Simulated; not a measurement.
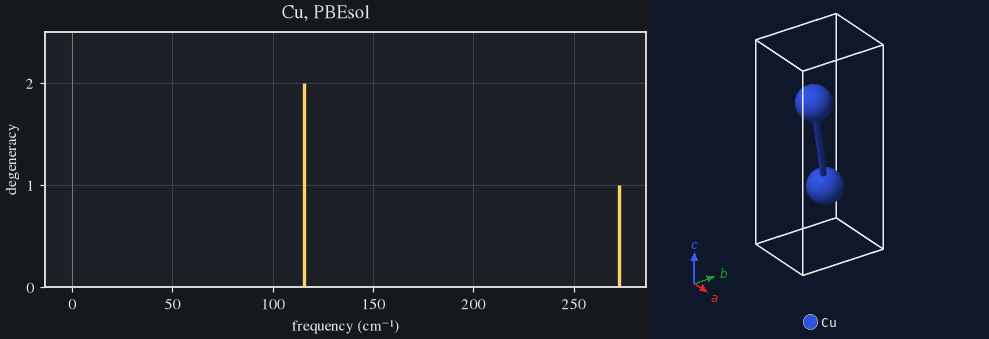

The figure shows the zone-centre optical phonon frequencies (the three acoustic modes are left out) for Cu, space group P6_3/mmc (No. 194). The conventional cell is drawn beside the plot.

Structure:
```cif
data_structure
_symmetry_space_group_name_H-M 'P 1'
_symmetry_Int_Tables_number 1
_cell_length_a 2.5006
_cell_length_b 2.5006
_cell_length_c 4.1010
_cell_angle_alpha 90.000
_cell_angle_beta 90.000
_cell_angle_gamma 120.000
_cell_volume 22.21
loop_
_atom_site_label
_atom_site_type_symbol
_atom_site_fract_x
_atom_site_fract_y
_atom_site_fract_z
_atom_site_occupancy
Cu1 Cu 0.33333 0.66667 0.25000 1
Cu2 Cu 0.66667 0.33333 0.75000 1
```

Calculation: harmonic phonon frequencies at the zone centre with atoms at rest in the given cell, without the long-range term of polar modes, the three translations left out, imaginary frequencies are negative; plane waves with PAW datasets, Γ-centred k mesh. Level: PBEsol, no spin polarisation.

- wave cutoff: 420 eV
- k mesh: 18×18×10
- occupations: Fermi–Dirac
- smearing width: 0.15 eV
- volume relative to the relaxed cell: 0.98
- phonon method: linear response

This calculation gives: highest mode 272.6 cm⁻¹ and lowest optical mode 115.6 cm⁻¹.

Now the cell is compressed by 5.3 % in volume, to 10.51 Å³/atom. Predict the effect.

The highest mode rises from 272.6 to 307.4 cm⁻¹ (+13 %) and the lowest optical mode rises from 115.6 to 126.9 cm⁻¹ (+10 %). The shift of the highest mode amounts to a Grüneisen parameter of 2.20.

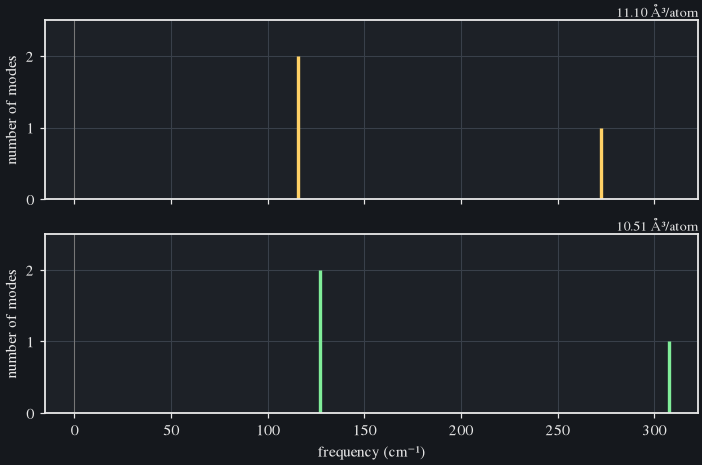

The two results together.

For both, limits of the calculation: metal sensitive to the k mesh.

Run times: of two timed runs behind this (PBEsol phonon), the shorter took 79 s of wall time and the longer 86 s, on one thread of Arm Neoverse V1. Launch command: `dft run input.yaml --threads 1 --pin off --max-ram 3072MiB --backend cpu --events-out ev --progress --plain --runs-dir out`. The hosts were shared, so the times are rough. The program was a development build.
